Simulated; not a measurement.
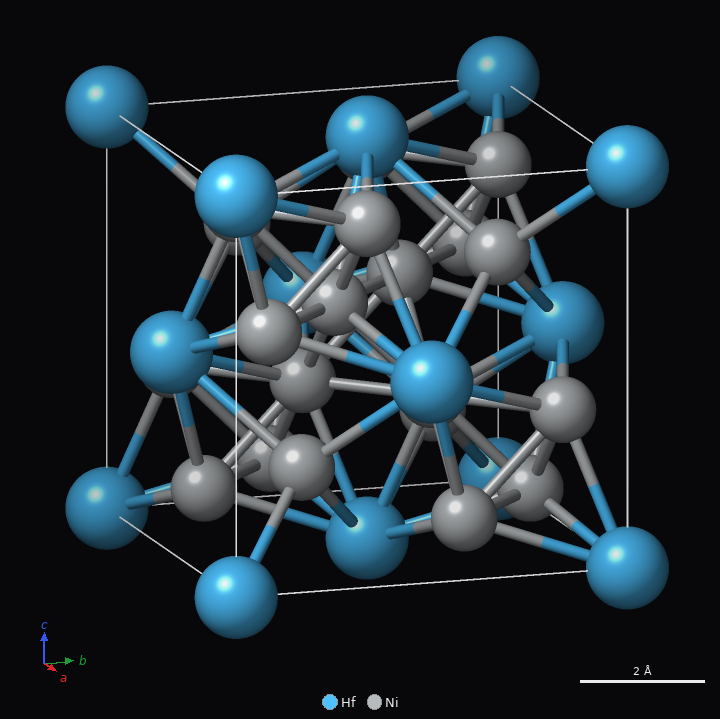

View slightly off an axis, drawn as a ball-and-stick model. The lines enclose the conventional unit cell; boundary atoms appear with their images.

The cell is given by a = 6.69 Å, b = 6.69 Å, c = 6.69 Å, α = 90.00°, β = 90.00°, γ = 90.00°.

Bonds shown: Hf–Ni up to 3.11 Å, Ni–Ni up to 2.63 Å (cut-off distances).

The composition is HfNi$_{5}$.

### What lattice type does the structure have?

Face-centred cubic.

### What extended units do the bonds make?

The bonds build a three-dimensional framework.

The initial geometry was a structure listed in the Materials Project. What is shown is the relaxed result from the program, DFT PBE, scalar-relativistic, plane waves, PAW.

Time and hardware: the PBE cell relaxation behind this needed 2.2 min on one thread of Intel Xeon 6975P-C (Granite Rapids). Shared host; development build.
